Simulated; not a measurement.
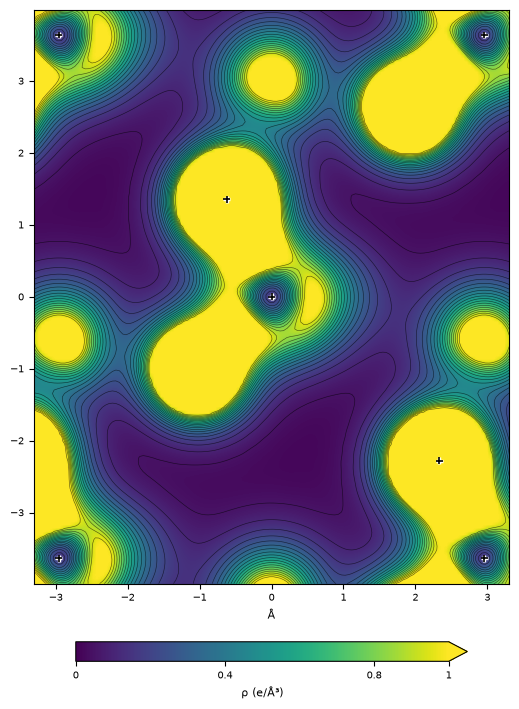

The valence electron density on a plane through atoms (crosses mark nuclei in the plane).

Computed with DFT, PBEsol, plane waves, PAW.

Candidates:
A. PdSO$_{4}$, a = 5.91 Å, b = 5.91 Å, c = 4.24 Å, α = 90.00°, β = 90.00°, γ = 90.00°. Space group I-4; a cell that goes back to a database of computed crystals (as listed there, or changed since), not necessarily the ambient phase; started from the KBH4-216 prototype, which need not be the ambient phase; changed on purpose from its base cell (shaken); PAW files of the earlier set (soft_1).
B. Li$_{2}$HfN$_{2}$, a = 3.23 Å, b = 3.23 Å, c = 5.42 Å, α = 90.00°, β = 90.00°, γ = 120.00°. Space group P-3m1; a cell that goes back to a database of computed crystals (as listed there, or changed since), not necessarily the ambient phase; started from the database structure prototype, which need not be the ambient phase; PAW files of the earlier set (soft_1).

Q: Which candidate gave the map?

A: Candidate A: PdSO$_{4}$ on the (011) plane of the conventional cell, which holds S and O. S–O (1.49 Å): the density is about 2.1 e/Å³ at the midpoint.

Of two timed runs behind this (PBEsol relaxation; inputs of 5 to 6 atoms), the shorter took 29 s of wall time and the longer 8.8 min, on 2 threads of Intel Xeon at 2.5 GHz (Skylake/Cascade Lake). The hosts were shared, and the program was a development build.
